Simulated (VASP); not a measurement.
## Geometry relaxation, with input and output: InTe

The run: geometry relaxation of InTe (Fm-3m, 2 atoms in the cell). Method and program: Kohn-Sham DFT of a periodic cell, PBEsol, VASP PAW PBE potentials, recommended, no spin polarisation (VASP 6.6.1).

The structure derives from an entry of the Crystallography Open Database.

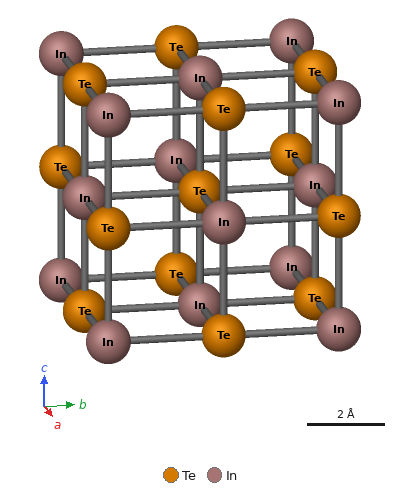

The input geometry (ball-and-stick view of the cell 4 times as large as that of the calculation, set on its symmetry axes, seen slightly off an axis). Near neighbours in the crystal (not all of them lie inside the picture): Te has 6 In at 3.08 Å; In has 6 Te at 3.08 Å.

### Summary

| quantity | value |
| --- | --- |
| outcome | converged |
| space group (tolerance 0.01 Å) | Fm-3m (225) |
| electrons treated | 19 |
| free energy | −7.0759 eV |
| Fermi energy | 6.942 eV |
| gap on the k-point mesh | none (metallic) |
| pressure | 0.03 GPa |
| final volume | 58.63 Å³ |
| largest force (length of the vector) at the end | under 0.001 eV/Å |
| final cell | a = 4.361 Å, b = 4.361 Å, c = 4.361 Å, α = 60.00°, β = 60.00°, γ = 60.00° |
| hardware | 1 thread of Intel Xeon (Sapphire Rapids), 256 GiB of memory available, shared host |
| wall time | 33 s |
| peak memory | 0.21 GiB |

### INCAR
```
SYSTEM = InTe
  ALGO = Normal
  EDIFF = 1E-6
  EDIFFG = -0.01
  ENCUT = 600
  GGA = PS
  IBRION = 2
  ISIF = 3
  ISMEAR = -1
  LASPH = .True.
  LCHARG = .False.
  LREAL = .False.
  LWAVE = .False.
  NELM = 80
  NSW = 60
  PREC = Accurate
  SIGMA = 0.05
```

### KPOINTS
```
k-points
0
Gamma
  8 8 8
  0 0 0
```

### POSCAR
```
InTe
1.0
    0.0000000000      3.0800000000      3.0800000000
    3.0800000000      0.0000000000      3.0800000000
    3.0800000000      3.0800000000      0.0000000000
Te In
1 1
Direct
    0.5000000000      0.5000000000      0.5000000000
    0.0000000000      0.0000000000      0.0000000000
```

Run as:
```bash
cat potpaw_PBE.64/Te/POTCAR potpaw_PBE.64/In_d/POTCAR > POTCAR
mpirun -np 1 vasp_std > vasp.out
```

### OSZICAR
```
N       E                     dE             d eps       ncg     rms          rms(c)
DAV:   1     0.124603436736E+03    0.12460E+03   -0.92103E+03   754   0.164E+03
DAV:   2     0.236919518500E+01   -0.12223E+03   -0.11922E+03   774   0.351E+02
DAV:   3    -0.686656836229E+01   -0.92358E+01   -0.90679E+01   984   0.955E+01
DAV:   4    -0.714103052213E+01   -0.27446E+00   -0.27193E+00   935   0.177E+01
DAV:   5    -0.715008271326E+01   -0.90522E-02   -0.90519E-02  1040   0.292E+00    0.543E+00
DAV:   6    -0.708127859997E+01    0.68804E-01   -0.15259E-01   996   0.751E+00    0.320E+00
DAV:   7    -0.707643586477E+01    0.48427E-02   -0.49301E-02  1069   0.306E+00    0.748E-01
DAV:   8    -0.707572517588E+01    0.71069E-03   -0.66820E-03  1011   0.138E+00    0.143E-01
DAV:   9    -0.707576932778E+01   -0.44152E-04   -0.41450E-04   939   0.317E-01    0.571E-02
DAV:  10    -0.707577289346E+01   -0.35657E-05   -0.27678E-05  1137   0.734E-02    0.424E-02
DAV:  11    -0.707577324071E+01   -0.34724E-06   -0.78791E-06   824   0.422E-02
   1 F= -.70757732E+01 E0= -.70703793E+01  d E =-.707577E+01
       N       E                     dE             d eps       ncg     rms          rms(c)
DAV:   1    -0.707783061208E+01   -0.20577E-02   -0.51201E-02   959   0.453E+00    0.267E-01
DAV:   2    -0.707619796706E+01    0.16326E-02   -0.35532E-03   919   0.133E+00    0.101E-01
DAV:   3    -0.707591611220E+01    0.28185E-03   -0.93275E-04   984   0.603E-01    0.307E-02
DAV:   4    -0.707590840599E+01    0.77062E-05   -0.27132E-05   819   0.507E-02    0.227E-02
DAV:   5    -0.707590460770E+01    0.37983E-05   -0.19108E-06   763   0.158E-02    0.123E-02
DAV:   6    -0.707590289313E+01    0.17146E-05   -0.13075E-06   559   0.135E-02    0.180E-03
DAV:   7    -0.707590299886E+01   -0.10573E-06   -0.23214E-07   412   0.873E-03
   2 F= -.70759030E+01 E0= -.70704949E+01  d E =-.129758E-03
```

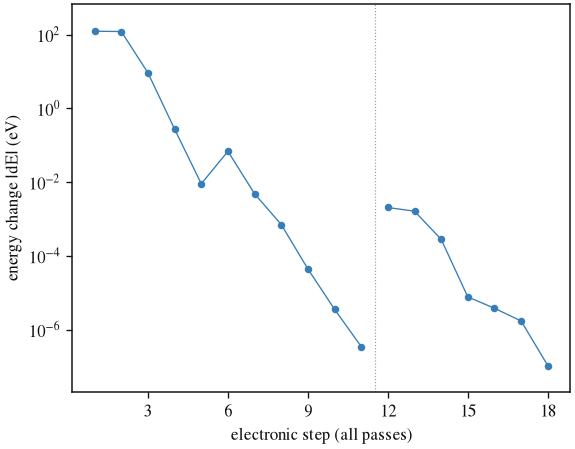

Convergence of the self-consistent field: energy change |dE| against the electronic step. Each stretch between dotted lines is the SCF of one geometry step of a relaxation. The 2 ionic steps take 7 to 11 electronic steps each. The density is held fixed in the first few steps, and dE rises again when its update begins.

### Parts of OUTCAR
```
SYSTEM = InTe
   EDIFF = 1E-6
   EDIFFG = -0.01
   ENCUT = 600
   GGA = PS
   IBRION = 2
   ISIF = 3
   ISMEAR = -1
   LASPH = .True.
   LREAL = .False.
   NELM = 80
   NSW = 60
   PREC = Accurate

 ion  position               nearest neighbor table
   1  0.500  0.500  0.500-   2 3.08   2 3.08   2 3.08   2 3.08   2 3.08   2 3.08
   2  0.000  0.000  0.000-   1 3.08   1 3.08   1 3.08   1 3.08   1 3.08   1 3.08

  LATTYP: Found a face centered cubic cell.
 ALAT       =     6.1600000000

  Lattice vectors:

 A1 = (   0.0000000000,   3.0800000000,   3.0800000000)
 A2 = (   3.0800000000,   0.0000000000,   3.0800000000)
 A3 = (   3.0800000000,   3.0800000000,   0.0000000000)

Analysis of symmetry for initial positions (statically):
=====================================================================
 Subroutine PRICEL returns:
 Original cell was already a primitive cell.

 Routine SETGRP: Setting up the symmetry group for a
 face centered cubic supercell.

 Subroutine GETGRP returns: Found 48 space group operations
 (whereof 48 operations were pure point group operations)
 out of a pool of 48 trial point group operations.

The static configuration has the point symmetry O_h .

Analysis of symmetry for dynamics (positions and initial velocities):
=====================================================================
 Subroutine PRICEL returns:
 Original cell was already a primitive cell.

 Routine SETGRP: Setting up the symmetry group for a
 face centered cubic supercell.

 Subroutine GETGRP returns: Found 48 space group operations
 (whereof 48 operations were pure point group operations)
 out of a pool of 48 trial point group operations.

The dynamic configuration has the point symmetry O_h .

 Subroutine INISYM returns: Found 48 space group operations
 (whereof 48 operations are pure point group operations),
 and found     1 'primitive' translations

----------------------------------------------------------------------------------------

                                     Primitive cell

  volume of cell :      58.4362

  direct lattice vectors                    reciprocal lattice vectors
     0.000000000  3.080000000  3.080000000    -0.162337662  0.162337662  0.162337662
     3.080000000  0.000000000  3.080000000     0.162337662 -0.162337662  0.162337662
     3.080000000  3.080000000  0.000000000     0.162337662  0.162337662 -0.162337662

  length of vectors
     4.355777772  4.355777772  4.355777772     0.281177079  0.281177079  0.281177079

  position of ions in fractional coordinates (direct lattice)
     0.500000000  0.500000000  0.500000000
     0.000000000  0.000000000  0.000000000

  ion indices of the primitive-cell ions
   primitive index   ion index
                 1           1
                 2           2

----------------------------------------------------------------------------------------

 KPOINTS: k-points

Automatic generation of k-mesh.
 Grid dimensions read from file:
 generate k-points for:    8    8    8

 Generating k-lattice:

  Cartesian coordinates                     Fractional coordinates (reciprocal lattice)
    -0.020292208  0.020292208  0.020292208     0.125000000  0.000000000  0.000000000
     0.020292208 -0.020292208  0.020292208     0.000000000  0.125000000  0.000000000
     0.020292208  0.020292208 -0.020292208     0.000000000  0.000000000  0.125000000

  Length of vectors
     0.035147135  0.035147135  0.035147135

  Shift w.r.t. Gamma in fractional coordinates (k-lattice)
     0.000000000  0.000000000  0.000000000

 Subroutine IBZKPT returns following result:
 ===========================================

 Found     29 irreducible k-points:

 Following reciprocal coordinates:
            Coordinates               Weight
  0.000000  0.000000  0.000000      1.000000
  0.125000  0.000000  0.000000      8.000000
  0.250000  0.000000  0.000000      8.000000
  0.375000  0.000000  0.000000      8.000000
  0.500000  0.000000  0.000000      4.000000
  0.125000  0.125000  0.000000      6.000000
  0.250000  0.125000  0.000000     24.000000
  0.375000  0.125000  0.000000     24.000000
  0.500000  0.125000  0.000000     24.000000
 -0.375000  0.125000  0.000000     24.000000
 -0.250000  0.125000  0.000000     24.000000
 -0.125000  0.125000  0.000000     12.000000
  0.250000  0.250000  0.000000      6.000000
  0.375000  0.250000  0.000000     24.000000
  0.500000  0.250000  0.000000     24.000000
 -0.375000  0.250000  0.000000     24.000000
 -0.250000  0.250000  0.000000     12.000000
  0.375000  0.375000  0.000000      6.000000
  0.500000  0.375000  0.000000     24.000000
 -0.375000  0.375000  0.000000     12.000000
  0.500000  0.500000  0.000000      3.000000
  0.375000  0.250000  0.125000     24.000000
  0.500000  0.250000  0.125000     48.000000
 -0.375000  0.250000  0.125000     24.000000
 [... further k-points ...]
   k-points           NKPTS =     29   k-points in BZ     NKDIM =     29   number of bands    NBANDS=     13
   number of dos      NEDOS =    301   number of ions     NIONS =      2
   total plane-waves  NPLWV =  46656
   dimension x,y,z NGX =    36 NGY =   36 NGZ =   36
   dimension x,y,z NGXF=    72 NGYF=   72 NGZF=   72
   ions per type =               1   1
   NGX,Y,Z   is equivalent  to a cutoff of  13.74, 13.74, 13.74 a.u.
   NGXF,Y,Z  is equivalent  to a cutoff of  27.48, 27.48, 27.48 a.u.
 SYSTEM =  InTe
   PREC   = accura    normal or accurate (medium, high low for compatibility)
   ISTART =      0    job   : 0-new  1-cont  2-samecut
   ICHARG =      2    charge: 1-file 2-atom 10-const
   ISPIN  =      1    spin polarized calculation?
   LNONCOLLINEAR =      F non collinear calculations
   LSORBIT =      F    spin-orbit coupling
   LASPH  =      T    aspherical Exc in radial PAW
   ENCUT  =  600.0 eV  44.10 Ry    6.64 a.u.   8.70  8.70  8.70*2*pi/ulx,y,z
   NELM   =     80;   NELMIN=  2; NELMDL= -5     # of ELM steps
   EDIFF  = 0.1E-05   stopping-criterion for ELM
   LREAL  =      F    real-space projection
   EDIFFG = -.1E-01   stopping-criterion for IOM
   NSW    =     60    number of steps for IOM
   IBRION =      2    ionic relax: 0-MD 1-quasi-New 2-CG
   NFREE  =      1    steps in history (QN), initial steepest desc. (CG)
   ISIF   =      3    stress and relaxation
   ISYM   =      2    0-nonsym 1-usesym 2-fastsym
   POTIM  = 0.5000    time-step for ionic-motion
   TEBEG  =    0.0;   TEEND  =   0.0 temperature during run
   PSTRESS=    0.0 pullay stress
   NELECT =      19.0000    total number of electrons
   NUPDOWN=      -1.0000    fix difference up-down
   EMIN   =  10.00;   EMAX   =-10.00  energy-range for DOS
   EFERMI =   0.00;   METHOD = LEGACY
   ISMEAR =    -1;   SIGMA  =   0.05  broadening in eV -4-tet -1-fermi 0-gaus
   EFERMI_NEDOS =   21; number of points for ismear=-14 and -15
   IALGO  =     38    algorithm
   IMIX   =      4    mixing-type and parameters
     AMIX     =   0.40;   BMIX     =  1.00
     AMIX_MAG =   1.60;   BMIX_MAG =  1.00
  volume/ion in A,a.u.               =      29.22       197.17
  Fermi-wavevector in a.u.,A,eV,Ry     =   1.125724  2.127310 17.242049  1.267255
  Thomas-Fermi vector in A             =   2.262403
   LORBIT       =      0    0 simple, 1 ext, 2 COOP (PROOUT), +10 PAW based schemes
   GGA     = PS    functional components
   LHFCALC =     F    Hartree Fock is set to
   AEXX    =    0.0000 exact exchange contribution
   IVDW    =     0    specifies the selected vdW correction
   LEPSILON=     F    determine dielectric tensor
   LRPA    =     F    only Hartree local field effects (RPA)
 conjugate gradient relaxation of ions
 non-spin polarized calculation
  energy-cutoff  :      600.00
  volume of cell :       58.44
 maximum number of plane-waves:      1964
   NGX = 17   NGY = 17   NGZ = 17

--------------------------------------- Ionic step        1  -------------------------------------------

 number of electron      18.9999996 magnetization

 Free energy of the ion-electron system (eV)
  ---------------------------------------------------
  ext. energy  EPLUGINS =         0.00000000
  ---------------------------------------------------
  free energy    TOTEN  =        -7.07577324 eV

  energy without entropy =       -7.06498545  energy(sigma->0) =       -7.07037935

------------------------ aborting loop because EDIFF is reached ----------------------------------------

  FORCE on cell =-STRESS in cart. coord.  units (eV):
  Direction    XX          YY          ZZ          XY          YZ          ZX
  --------------------------------------------------------------------------------------
  -------------------------------------------------------------------------------------
  Total        0.0468968      0.0468968      0.0468968      0.0000000      0.0000000     -0.0000000
  in kB        1.2857941      1.2857941      1.2857941      0.0000000      0.0000000     -0.0000000
  external PRESSURE =       1.2857941 kB  Pullay stress =       0.0000000 kB

 VOLUME and BASIS-vectors are now :
 -----------------------------------------------------------------------------
  energy-cutoff  :      600.00
  volume of cell :       58.44
      direct lattice vectors                 reciprocal lattice vectors
     0.000000000  3.080000000  3.080000000    -0.162337662  0.162337662  0.162337662
     3.080000000  0.000000000  3.080000000     0.162337662 -0.162337662  0.162337662
     3.080000000  3.080000000  0.000000000     0.162337662  0.162337662 -0.162337662

 POSITION                                       TOTAL-FORCE (eV/Angst)
 -----------------------------------------------------------------------------------
      3.08000      3.08000      3.08000         0.000000      0.000000      0.000000
      0.00000      0.00000      0.00000         0.000000     -0.000000     -0.000000
 -----------------------------------------------------------------------------------
    total drift:                               -0.000000      0.000000      0.000000

  FREE ENERGIE OF THE ION-ELECTRON SYSTEM (eV)
  ---------------------------------------------------
  free  energy   TOTEN  =        -7.0757732407 eV

  energy  without entropy=       -7.0649854522  energy(sigma->0) =       -7.07037935

--------------------------------------- Ionic step        2  -------------------------------------------

 number of electron      18.9999996 magnetization

 Free energy of the ion-electron system (eV)
  ---------------------------------------------------
  ext. energy  EPLUGINS =         0.00000000
  ---------------------------------------------------
  free energy    TOTEN  =        -7.07590300 eV

  energy without entropy =       -7.06508672  energy(sigma->0) =       -7.07049486

 E-fermi :   6.9423     XC(G=0):  -9.8172     alpha+bet :-11.8780

 val. band max:        6.8564188880   @ k =   0.3750   0.2500   0.1250
 cond. band min:       6.9710815322   @ k =   0.1250   0.1250   0.0000
 fundamental gap:      0.1146626442
 Fermi energy:         6.9422675907

 k-point     1 :       0.0000    0.0000    0.0000
  band No.  band energies     occupation
      1      -7.7638      2.00000
      2      -7.7638      2.00000
      3      -7.7396      2.00000
      4      -7.7396      2.00000
      5      -7.7396      2.00000
      6      -5.7604      2.00000
      7       4.5766      2.00000
      8       5.2427      2.00000
      9       5.2427      2.00000
     10       5.2427      2.00000
     11      12.1371      0.00000
     12      12.1371      0.00000
     13      12.1371      0.00000

 k-point     2 :       0.1250    0.0000    0.0000
  band No.  band energies     occupation
      1      -7.7679      2.00000
      2      -7.7679      2.00000
      3      -7.7397      2.00000
      4      -7.7362      2.00000
      5      -7.7362      2.00000
      6      -5.6315      2.00000
      7       3.1980      2.00000
      8       5.2627      2.00000
      9       5.2627      2.00000
     10       6.4340      1.99992
     11      11.0803      0.00000
     12      11.2279      0.00000
     13      11.2279      0.00000

 k-point     3 :       0.2500    0.0000    0.0000
  band No.  band energies     occupation
      1      -7.7791      2.00000
      2      -7.7791      2.00000
      3      -7.7401      2.00000
      4      -7.7264      2.00000
      5      -7.7264      2.00000
      6      -5.2756      2.00000
      7       1.6136      2.00000
      8       5.3314      2.00000
      9       5.3314      2.00000
     10       7.4049      0.00019
     11       9.9787      0.00000
     12      10.0072      0.00000
     13      10.0072      0.00000

 k-point     4 :       0.3750    0.0000    0.0000
  band No.  band energies     occupation
      1      -7.7910      2.00000
      2      -7.7910      2.00000
      3      -7.7411      2.00000
      4      -7.7160      2.00000
      5      -7.7160      2.00000
      6      -4.8224      2.00000
      7       0.3665      2.00000
      8       5.4375      2.00000
      9       5.4375      2.00000
     10       7.8111      0.00000
     11       9.1178      0.00000
     12       9.1178      0.00000
     13       9.2271      0.00000

 k-point     5 :       0.5000    0.0000    0.0000
  band No.  band energies     occupation
      1      -7.7959      2.00000
      2      -7.7959      2.00000
      3      -7.7416      2.00000
      4      -7.7116      2.00000
      5      -7.7116      2.00000
      6      -4.5857      2.00000
      7      -0.1435      2.00000
      8       5.4970      2.00000
      9       5.4970      2.00000
     10       7.9145      0.00000
     11       8.7856      0.00000
     12       8.7856      0.00000
     13       8.9459      0.00000

 [... the levels of 18 k-points are left out ...]

 k-point    24 :      -0.3750    0.2500    0.1250
  band No.  band energies     occupation
      1      -7.8524      2.00000
      2      -7.7833      2.00000
      3      -7.7334      2.00000
      4      -7.7222      2.00000
      5      -7.7069      2.00000
      6      -4.3002      2.00000
      7       0.3257      2.00000
      8       3.5598      2.00000
      9       4.2136      2.00000
     10       7.1833      0.01598
     11       8.8133      0.00000
     12      11.0383      0.00000
     13      12.1628      0.00000

 [... further k-points ...]

------------------------ aborting loop because EDIFF is reached ----------------------------------------

  FORCE on cell =-STRESS in cart. coord.  units (eV):
  Direction    XX          YY          ZZ          XY          YZ          ZX
  --------------------------------------------------------------------------------------
  -------------------------------------------------------------------------------------
  Total        0.0118427      0.0118427      0.0118427      0.0000000      0.0000000     -0.0000000
  in kB        0.3235976      0.3235976      0.3235976      0.0000000      0.0000000     -0.0000000
  external PRESSURE =       0.3235976 kB  Pullay stress =       0.0000000 kB

 VOLUME and BASIS-vectors are now :
 -----------------------------------------------------------------------------
  energy-cutoff  :      600.00
  volume of cell :       58.63
      direct lattice vectors                 reciprocal lattice vectors
    -0.000000000  3.083484134  3.083484134    -0.162154231  0.162154231  0.162154231
     3.083484134  0.000000000  3.083484134     0.162154231 -0.162154231  0.162154231
     3.083484134  3.083484134  0.000000000     0.162154231  0.162154231 -0.162154231

 POSITION                                       TOTAL-FORCE (eV/Angst)
 -----------------------------------------------------------------------------------
      3.08348      3.08348      3.08348         0.000000      0.000000     -0.000000
     -0.00000      3.08348      3.08348         0.000000     -0.000000      0.000000
 -----------------------------------------------------------------------------------
    total drift:                               -0.000000     -0.000000      0.000000

  FREE ENERGIE OF THE ION-ELECTRON SYSTEM (eV)
  ---------------------------------------------------
  free  energy   TOTEN  =        -7.0759029989 eV

  energy  without entropy=       -7.0650867231  energy(sigma->0) =       -7.07049486

 reached required accuracy - stopping structural energy minimisation
```

### CONTCAR
```
InTe
   1.00000000000000
    -0.0000000000000000    3.0834841343534736    3.0834841343534736
     3.0834841343534736    0.0000000000000000    3.0834841343534736
     3.0834841343534736    3.0834841343534736    0.0000000000000000
  Te              In
     1     1
Direct
     0.5000000000000000    0.5000000000000000    0.5000000000000000
     1.0000000000000000    0.0000000000000000    0.0000000000000000

  0.00000000E+00  0.00000000E+00  0.00000000E+00
  0.00000000E+00  0.00000000E+00  0.00000000E+00
```

### Trajectory as extended XYZ (Å, eV, eV/Å), 2 frames, from step=0 to step=1
```
2
Lattice="0.0000 3.0800 3.0800 3.0800 0.0000 3.0800 3.0800 3.0800 0.0000" Properties=species:S:1:pos:R:3:forces:R:3 step=0 energy=-7.07577
Te    3.0800    3.0800    3.0800    0.0000   0.0000   0.0000
In    0.0000    0.0000    0.0000    0.0000   0.0000   0.0000
2
Lattice="-0.0000 3.0835 3.0835 3.0835 0.0000 3.0835 3.0835 3.0835 0.0000" Properties=species:S:1:pos:R:3:forces:R:3 step=1 energy=-7.07590
Te    3.0835    3.0835    3.0835    0.0000   0.0000   0.0000
In    0.0000    3.0835    3.0835    0.0000   0.0000   0.0000
```
